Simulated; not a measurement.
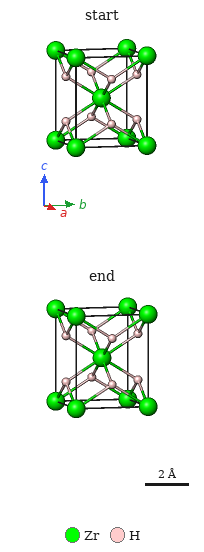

The structure of crystalline ZrH2 (a generated structure, set up in I4/mmm) (coarse preliminary run) before (top) and after (bottom) a relaxation, at one scale.

Style: ball-and-stick. Shown: the conventional cell (2 times the calculation's cell), slightly off an axis. Lengths and directions refer to the drawn axes.

Case: Hf → Zr on all its sites, cell and atoms relaxed.

All numbers below come from an electronic-structure code, DFT PBEsol, scalar-relativistic, plane waves, PAW. Set-up: plane-wave cutoff 420 eV; k-point mesh 8 × 8 × 8; occupations gaussian; smearing width 0.1 eV; no spin polarisation; cell and atoms relaxed; force threshold 0.05 eV/Å; at most 60 steps.

Q: Describe what moved and what it gained.

A: After 2 accepted moves (4 points after the start) the energy has fallen by 10.9 meV per atom. All forces vanish by symmetry, so only the cell relaxes. The pressure goes from 8.05 to 0.04 GPa. The line search rejected the trial step at point 1 of the run. The SCF was repeated once at an unchanged geometry on a basis and grid sized afresh for the cell, which shifted the energy by 0.5 meV per atom at most. No atom moves by more than 0.005 Å relative to the cell. The drawn cell changes as follows: a = b 3.464 → 3.507 Å (+1.2 %), c 4.238 → 4.355 Å (+2.8 %); the volume changes by +5.3 %. Among the contacts that change: Zr–Zr 3.239 → 3.300 Å, Zr–Zr 3.464 → 3.507 Å, H–Zr 2.030 → 2.064 Å. The space group stays I4/mmm (No. 139).

Run time: the PBEsol cell relaxation behind this (3 atoms in its input) needed 6.5 s of wall time on one thread of Arm Neoverse V1, with a peak memory of 0.3 GiB. Command: `dft run input.yaml --threads 1 --pin off --max-ram 2560MiB --backend cpu --events-out ev --progress --plain --runs-dir out`. The host was shared, so the time is rough. The program was a development build.
